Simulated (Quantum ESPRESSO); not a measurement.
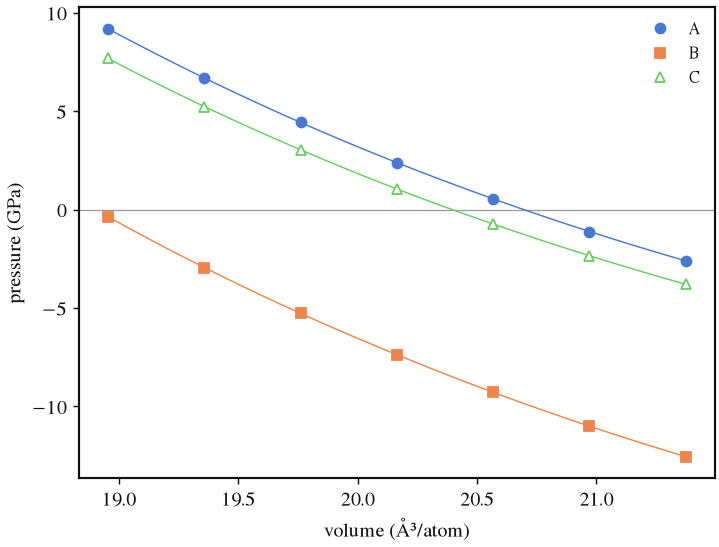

The figure shows the pressure against volume, with one curve for each functional, for Si (space group Fd-3m). The labels are replaced by letters. In alphabetical order the cases are: HF; optB86b-vdW; rPW86PBE + rVV10.

Method: plane-wave DFT, no spin polarisation; energies at scaled volumes of the given cell, shape and fractions fixed, counted from the fit's minimum, third-order Birch-Murnaghan fit (Quantum ESPRESSO 7.5). All runs: no spin polarisation.

Which letter stands for which functional?

Answer. A: rPW86PBE + rVV10; B: HF; C: optB86b-vdW.

Limits of the calculation: coarse mesh for exact exchange (HF); the fit and the printed pressures may not fully agree, or the minimum may lie near the end of the range (HF); potentials made for another functional.

Timing: 24 timed runs behind this (inputs of 2 atoms) needed 4.6 s to 11 min of wall time each (median 64 s), on 1 to 2 threads or MPI ranks of Arm Neoverse V1 or Intel Xeon at 2.7 GHz. The hosts were shared, so the times are rough.
